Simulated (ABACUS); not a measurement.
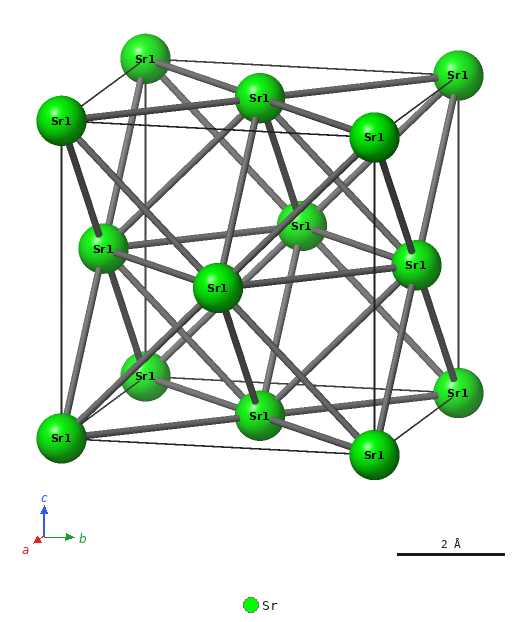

**Figure 1.** The structure as given in the input (ball-and-stick view of the cell 4 times as large as that of the calculation, set on its symmetry axes, seen slightly off an axis; atoms are numbered from 1 in the order of the input). An atom can appear more than once, as a periodic image.

Electronic-structure run of Sr

The run: band-structure run of Sr (Fm-3m, 1 atom in the cell). Method and program: Kohn-Sham DFT of a periodic cell, r2SCAN, SG15 ONCV 1.2 PBE, no spin polarisation (ABACUS 3.10.1).

The structure derives from an entry of the Crystallography Open Database. It belongs to a series of runs on one base structure; here: bands on the converged density.

## The input
```
INPUT_PARAMETERS
suffix              Sr
calculation         nscf
basis_type          pw
pseudo_dir          ./
symmetry            -1
dft_functional      MGGA_X_R2SCAN+MGGA_C_R2SCAN
ecutwfc             79.0
pseudo_rcut         7
nspin               1
nbands              15
ks_solver           dav
smearing_method     fd
smearing_sigma      0.00367493
scf_thr             1e-08
scf_nmax            100
mixing_type         broyden
mixing_beta         0.7
mixing_tau          1
init_chg            file
pw_diag_thr         1e-07
out_band            1
kpar                4
```

## File STRU
```
ATOMIC_SPECIES
Sr 87.6200 Sr_ONCV_PBE-1.2.upf

LATTICE_CONSTANT
1.8897261246

LATTICE_VECTORS
-3.0423500000 0.0000000000 3.0423500000
0.0000000000 3.0423500000 3.0423500000
-3.0423500000 3.0423500000 0.0000000000

ATOMIC_POSITIONS
Direct

Sr
0.0
1
0.0000000000 0.0000000000 0.0000000000 1 1 1
```

## File KPT
```
K_POINTS
12
Line
0.00000000 0.00000000 0.00000000 10 // G
0.50000000 0.00000000 0.50000000 10 // X
0.50000000 0.25000000 0.75000000 10 // W
0.37500000 0.37500000 0.75000000 10 // K
0.00000000 0.00000000 0.00000000 10 // G
0.50000000 0.50000000 0.50000000 10 // L
0.62500000 0.25000000 0.62500000 10 // U
0.50000000 0.25000000 0.75000000 10 // W
0.50000000 0.50000000 0.50000000 10 // L
0.37500000 0.37500000 0.75000000 1 // K
0.62500000 0.25000000 0.62500000 10 // U
0.50000000 0.00000000 0.50000000 1 // X
```

Launch command:
```bash
OMP_NUM_THREADS=1 mpirun -np 4 abacus > log
```

## What the program printed
```
ABACUS v3.10.1

               Atomic-orbital Based Ab-initio Computation at UStc

 ------------------------------------------------------------------------------------

 READING GENERAL INFORMATION
                           global_out_dir = OUT.Sr/
                           global_in_card = INPUT
                               pseudo_dir = ./
                              orbital_dir =
                                    DSIZE = 4
                                    GSIZE = 1

 READING UNITCELL INFORMATION
                                    ntype = 1
                  lattice constant (Bohr) = 1.88973
              lattice constant (Angstrom) = 1

 READING ATOM TYPE 1
                               atom label = Sr
                      L=0, number of zeta = 1
                      L=1, number of zeta = 1
                      L=2, number of zeta = 1
             number of atom for this type = 1

                        TOTAL ATOM NUMBER = 1
DIRECT COORDINATES
    atom                   x                   y                   z     mag                  vx                  vy                  vz
taud_Sr1            0.0000000000        0.0000000000        0.0000000000  0.0000        0.0000000000        0.0000000000        0.0000000000

                          Volume (Bohr^3) = 380.062
                             Volume (A^3) = 56.3193

 Lattice vectors: (Cartesian coordinate: in unit of a_0)
             -3.04235                  +0            +3.04235
                   +0            +3.04235            +3.04235
             -3.04235            +3.04235                  +0
 Reciprocal vectors: (Cartesian coordinate: in unit of 2 pi/a_0)
            -0.164347           -0.164347           +0.164347
            +0.164347           +0.164347           +0.164347
            -0.164347           +0.164347           -0.164347
 The esolver type has been set to : ksdft_pw

                PAO radial cut off (Bohr) = 7

 Read in pseudopotential file is Sr_ONCV_PBE-1.2.upf
                     pseudopotential type = NC
          exchange-correlation functional = PBE
                 nonlocal core correction = 0
                        valence electrons = 10
                                     lmax = 2
                           number of zeta = 0
                     number of projectors = 6
                           L of projector = 0
                           L of projector = 0
                           L of projector = 1
                           L of projector = 1
                           L of projector = 2
                           L of projector = 2
 XC functional updated to : MGGA_X_R2SCAN+MGGA_C_R2SCAN
          exchange-correlation functional = MGGA_X_R2SCAN+MGGA_C_R2SCAN
     initial pseudo atomic orbital number = 0

 SETUP THE ELECTRONS NUMBER
            electron number of element Sr = 10
      total electron number of element Sr = 10
            AUTOSET number of electrons:  = 10
                           occupied bands = 5
                                   NBANDS = 15
                                   NLOCAL = 9

%%%%%%%%%%%%%%%%%%%%%%%%%%%%%%%%%%%%%%%%%%%%%%%%%%%%%%%%%%%%%%%%%%%%%%%%%%%%%%%%%%%%%%%%%%%%%%%%%%%%%%%%%%
 Warning: the number of valence electrons in pseudopotential > 2 for Sr: [Kr] 5s2
 Pseudopotentials with additional electrons can yield (more) accurate outcomes, but may be less efficient.
 If you're confident that your chosen pseudopotential is appropriate, you can safely ignore this warning.
%%%%%%%%%%%%%%%%%%%%%%%%%%%%%%%%%%%%%%%%%%%%%%%%%%%%%%%%%%%%%%%%%%%%%%%%%%%%%%%%%%%%%%%%%%%%%%%%%%%%%%%%%%

 SETUP THE PLANE WAVE BASIS
 energy cutoff for charge/potential (unit:Ry) = 316
            fft grid for charge/potential = [ 45, 45, 45 ]
                        fft grid division = [ 1, 1, 1 ]
        big fft grid for charge/potential = [ 45, 45, 45 ]
                                     nbxx = 91125
                                     nrxx = 91125

 SETUP PLANE WAVES FOR CHARGE/POTENTIAL
                    number of plane waves = 35845
                         number of sticks = 1417

 PARALLEL PW FOR CHARGE/POTENTIAL
     PROC   COLUMNS(POT)             PW
        1           1417          35845
 --------------- sum -------------------
        1           1417          35845
                            number of |g| = 354
                                  max |g| = 28.5224
                                  min |g| = 0

----------- Double Check Mixing Parameters Begin ------------
mixing_type: broyden
mixing_beta: 0.7
mixing_gg0: 1
mixing_gg0_min: 0.1
mixing_ndim: 8
----------- Double Check Mixing Parameters End ------------

 SETUP K-POINTS
                                    nspin = 1
                                   nkstot = 102
K-POINTS DIRECT COORDINATES
 KPOINTS    DIRECT_X    DIRECT_Y    DIRECT_Z  WEIGHT
       1  0.00000000  0.00000000  0.00000000  1.0000
       2  0.05000000  0.00000000  0.05000000  1.0000
       3  0.10000000  0.00000000  0.10000000  1.0000
       4  0.15000000  0.00000000  0.15000000  1.0000
       5  0.20000000  0.00000000  0.20000000  1.0000
       6  0.25000000  0.00000000  0.25000000  1.0000
       7  0.30000000  0.00000000  0.30000000  1.0000
       8  0.35000000  0.00000000  0.35000000  1.0000
       9  0.40000000  0.00000000  0.40000000  1.0000
      10  0.45000000  0.00000000  0.45000000  1.0000
      11  0.50000000  0.00000000  0.50000000  1.0000
      12  0.50000000  0.02500000  0.52500000  1.0000
      13  0.50000000  0.05000000  0.55000000  1.0000
      14  0.50000000  0.07500000  0.57500000  1.0000
      15  0.50000000  0.10000000  0.60000000  1.0000
      16  0.50000000  0.12500000  0.62500000  1.0000
      17  0.50000000  0.15000000  0.65000000  1.0000
      18  0.50000000  0.17500000  0.67500000  1.0000
      19  0.50000000  0.20000000  0.70000000  1.0000
      20  0.50000000  0.22500000  0.72500000  1.0000
      21  0.50000000  0.25000000  0.75000000  1.0000
      22  0.48750000  0.26250000  0.75000000  1.0000
      23  0.47500000  0.27500000  0.75000000  1.0000
      24  0.46250000  0.28750000  0.75000000  1.0000
      25  0.45000000  0.30000000  0.75000000  1.0000
      26  0.43750000  0.31250000  0.75000000  1.0000
      27  0.42500000  0.32500000  0.75000000  1.0000
      28  0.41250000  0.33750000  0.75000000  1.0000
      29  0.40000000  0.35000000  0.75000000  1.0000
      30  0.38750000  0.36250000  0.75000000  1.0000
[... 72 further k points ...]

           k-point number in this process = 26
       minimum distributed K point number = 25

[... K-POINTS CARTESIAN COORDINATES: 26 rows ...]

[... K-POINTS DIRECT COORDINATES: 26 rows ...]

 SETUP PLANE WAVES FOR WAVE FUNCTIONS
     energy cutoff for wavefunc (unit:Ry) = 79
              fft grid for wave functions = [ 45, 45, 45 ]
                    number of plane waves = 5577
                         number of sticks = 421

 PARALLEL PW FOR WAVE FUNCTIONS
     PROC   COLUMNS(POT)             PW
        1            421           5577
 --------------- sum -------------------
        1            421           5577

 SETUP NONLOCAL PSEUDOPOTENTIALS IN PLANE WAVE BASIS
 Sr non-local projectors:
 projector 1 L=0
 projector 2 L=0
 projector 3 L=1
 projector 4 L=1
 projector 5 L=2
 projector 6 L=2
      TOTAL NUMBER OF NONLOCAL PROJECTORS = 18

 Init Non-Local PseudoPotential table :
 Init Non-Local-Pseudopotential done.

                                     npwx = 4573

 -------------------------------------------
 NONSELF-CONSISTENT
 -------------------------------------------
                                 init_chg = file
 try to read charge from file
 Read in the charge density: OUT.Sr//Sr-CHARGE-DENSITY.restart
 try to read kinetic energy density from file
 Read in the kinetic energy density: OUT.Sr//Sr-TAU-DENSITY.restart

 PW ALGORITHM --------------- ION=   1  ELEC=   1--------------------------------
 k(1/102) Iter steps (avg)=11 threshold=1e-07
 k(2/102) Iter steps (avg)=12 threshold=1e-07
 k(3/102) Iter steps (avg)=18 threshold=1e-07
 k(4/102) Iter steps (avg)=19 threshold=1e-07
 k(5/102) Iter steps (avg)=17 threshold=1e-07
 k(6/102) Iter steps (avg)=15 threshold=1e-07
 k(7/102) Iter steps (avg)=15 threshold=1e-07
 k(8/102) Iter steps (avg)=16 threshold=1e-07
 k(9/102) Iter steps (avg)=15 threshold=1e-07
 k(10/102) Iter steps (avg)=16 threshold=1e-07
 k(11/102) Iter steps (avg)=17 threshold=1e-07
 k(12/102) Iter steps (avg)=17 threshold=1e-07
 k(13/102) Iter steps (avg)=17 threshold=1e-07
 k(14/102) Iter steps (avg)=16 threshold=1e-07
 k(15/102) Iter steps (avg)=17 threshold=1e-07
 k(16/102) Iter steps (avg)=18 threshold=1e-07
 k(17/102) Iter steps (avg)=19 threshold=1e-07
 k(18/102) Iter steps (avg)=19 threshold=1e-07
 k(19/102) Iter steps (avg)=20 threshold=1e-07
 k(20/102) Iter steps (avg)=19 threshold=1e-07
 k(21/102) Iter steps (avg)=21 threshold=1e-07
 k(22/102) Iter steps (avg)=22 threshold=1e-07
 k(23/102) Iter steps (avg)=20 threshold=1e-07
 k(24/102) Iter steps (avg)=20 threshold=1e-07
 k(25/102) Iter steps (avg)=21 threshold=1e-07
 k(26/102) Iter steps (avg)=18 threshold=1e-07
[... levels at 26 k points of this process ...]

 Density error is 0.00000000000
                          Error Threshold = 1.00000000000e-07
----------------------------------------------------------
     Energy           Rydberg                 eV
----------------------------------------------------------
 E_KohnSham     -62.2593216963       -847.0815286853
 E_KS(sigma->0) -62.2581651257       -847.0657927337
 E_Harris       -62.2593216963       -847.0815286853
 E_band         -10.6643382595       -145.0957657290
 E_one_elec     -28.5227677940       -388.0721647292
 E_Hartree      14.7551519590        200.7541414981
 E_xc           -8.6155365760        -117.2203887617
 E_Ewald        -39.8738561439       -542.5116447893
 E_entropy(-TS) -0.0023131414        -0.0314719032
 E_descf        0.0000000000         0.0000000000
 E_exx          0.0000000000         0.0000000000
 E_Fermi        0.3605437237         4.9054490210
----------------------------------------------------------

 charge density convergence is achieved
 final etot is -847.08152869 eV
 EFERMI = 4.9054490210 eV

 STATE ENERGY(eV) AND OCCUPATIONS    NSPIN == 1
 1/26 kpoint (Cartesian) = 0.0000 0.0000 0.0000 (4573 pws)
       1       -33.3012      0.0196078
       2       -14.3137      0.0196078
       3       -14.3137      0.0196078
       4       -14.3137      0.0196078
       5        1.03704      0.0196078
       6        7.64590    3.08417e-26
       7        7.64590    3.08417e-26
       8        7.64590    3.08417e-26
       9        9.18833    1.23524e-39
      10        9.18833    1.23524e-39
      11        12.2807    1.70395e-66
      12        14.4918    1.06192e-85
      13        14.4918    1.06192e-85
      14        14.4918    1.06192e-85
      15        16.4236        0.00000

 2/26 kpoint (Cartesian) = -0.016435 0.0000 0.0000 (4545 pws)
       1       -33.3008      0.0196078
       2       -14.3184      0.0196078
       3       -14.3154      0.0196078
       4       -14.3154      0.0196078
       5        1.09294      0.0196078
       6        7.54936    2.12657e-25
       7        7.67042    1.88864e-26
       8        7.67042    1.88864e-26
       9        9.08005    1.07719e-38
      10        9.21016    7.98367e-40
      11        12.4408    6.93046e-68
      12        14.3047    4.48332e-84
      13        14.5217    5.83867e-86
      14        14.5217    5.83866e-86
      15        16.8555        0.00000

 3/26 kpoint (Cartesian) = -0.032869 0.0000 0.0000 (4525 pws)
       1       -33.2996      0.0196078
       2       -14.3320      0.0196078
       3       -14.3203      0.0196078
       4       -14.3203      0.0196078
       5        1.25868      0.0196078
       6        7.29746    3.27863e-23
       7        7.74498    4.25213e-27
       8        7.74498    4.25213e-27
       9        8.77510    4.79775e-36
      10        9.27447    2.20587e-40
      11        12.8807    1.04681e-71
      12        14.0456    7.98750e-82
      13        14.5848    1.65510e-86
      14        14.5848    1.65510e-86
      15        17.7673        0.00000

 4/26 kpoint (Cartesian) = -0.049304 0.0000 0.0000 (4520 pws)
       1       -33.2976      0.0196078
       2       -14.3529      0.0196078
       3       -14.3280      0.0196078
       4       -14.3280      0.0196078
       5        1.52827      0.0196078
       6        6.96475    2.54449e-20
       7        7.87227    3.33381e-28
       8        7.87227    3.33381e-28
       9        8.32991    3.53149e-32
      10        9.37772    2.79759e-41
      11        13.5171    3.10714e-77
      12        13.9426    6.25831e-81
      13        14.5895    1.50456e-86
      14        14.5895    1.50456e-86
      15        17.5978        0.00000

 5/26 kpoint (Cartesian) = -0.065739 0.0000 0.0000 (4536 pws)
       1       -33.2952      0.0196078
       2       -14.3788      0.0196078
       3       -14.3376      0.0196078
       4       -14.3376      0.0196078
       5        1.89131      0.0196078
       6        6.61307    2.88553e-17
       7        7.81818    9.83455e-28
       8        8.05607    8.44242e-30
       9        8.05607    8.44242e-30
      10        9.51365    1.84544e-42
      11        14.0135    1.51649e-81
      12        14.2714    8.72714e-84
      13        14.3895    8.21601e-85
      14        14.3895    8.21601e-85
      15        16.3653        0.00000

 6/26 kpoint (Cartesian) = -0.082173 0.0000 0.0000 (4552 pws)
       1       -33.2924      0.0196078
       2       -14.4069      0.0196078
       3       -14.3483      0.0196078
       4       -14.3483      0.0196078
       5        2.33201      0.0196078
       6        6.28117    2.20318e-14
       7        7.30521    2.80774e-23
       8        8.30038    6.37425e-32
       9        8.30038    6.37425e-32
      10        9.67289    7.63749e-44
      11        13.9185    1.01319e-80
      12        13.9185    1.01319e-80
      13        14.2183    2.52379e-83
      14        15.0767        0.00000
      15        15.1328        0.00000

[... levels at 20 further k points ...]

 --------------------------------------------
 !FINAL_ETOT_IS -847.0815286853475 eV
 --------------------------------------------

 Output bands in file: OUT.Sr/BANDS_1.dat
```

## Standard output
```
ABACUS v3.10.1

               Atomic-orbital Based Ab-initio Computation at UStc

 dft_functional readin is: MGGA_X_R2SCAN+MGGA_C_R2SCAN
 dft_functional in pseudopot file is: PBE
 Please make sure this is what you need

%%%%%%%%%%%%%%%%%%%%%%%%%%%%%%%%%%%%%%%%%%%%%%%%%%%%%%%%%%%%%%%%%%%%%%%%%%%%%%%%%%%%%%%%%%%%%%%%%%%%%%%%%
 Warning: the number of valence electrons in pseudopotential > 2 for Sr: [Kr] 5s2
 Pseudopotentials with additional electrons can yield (more) accurate outcomes, but may be less efficient.
 If you're confident that your chosen pseudopotential is appropriate, you can safely ignore this warning.
%%%%%%%%%%%%%%%%%%%%%%%%%%%%%%%%%%%%%%%%%%%%%%%%%%%%%%%%%%%%%%%%%%%%%%%%%%%%%%%%%%%%%%%%%%%%%%%%%%%%%%%%%

 UNIFORM GRID DIM        : 45 * 45 * 45
 UNIFORM GRID DIM(BIG)   : 45 * 45 * 45
func,idMGGA_X_R2SCAN 497
func,idMGGA_C_R2SCAN 498
 ---------------------------------------------------------
 ---------------------------------------------------------
 SPIN    KPOINTS         PROCESSORS  THREADS
 1       102             4           4
 ---------------------------------------------------------
 Use plane wave basis
 ---------------------------------------------------------
 ELEMENT NATOM       XC
 Sr      1
 ---------------------------------------------------------
 Initial plane wave basis and FFT box
 ---------------------------------------------------------
 -------------------------------------------
 NONSELF-CONSISTENT :
 -------------------------------------------
 START CHARGE      : file
 ITER       ETOT/eV          EDIFF/eV         DRHO         DKIN     TIME/s
 DA1     -8.47081529e+02   0.00000000e+00   0.0000e+00   0.0000e+00  15.83
```

## Key numbers

| quantity | value |
| --- | --- |
| outcome | converged |
| space group (tolerance 0.01 Å) | Fm-3m (225) |
| electrons treated | 10 |
| hardware | 4 threads of AMD EPYC (Zen 5), 32 GiB of memory available, shared host |
| wall time | 16 s (CPU time 65 s) |
| peak memory | 0.44 GiB |
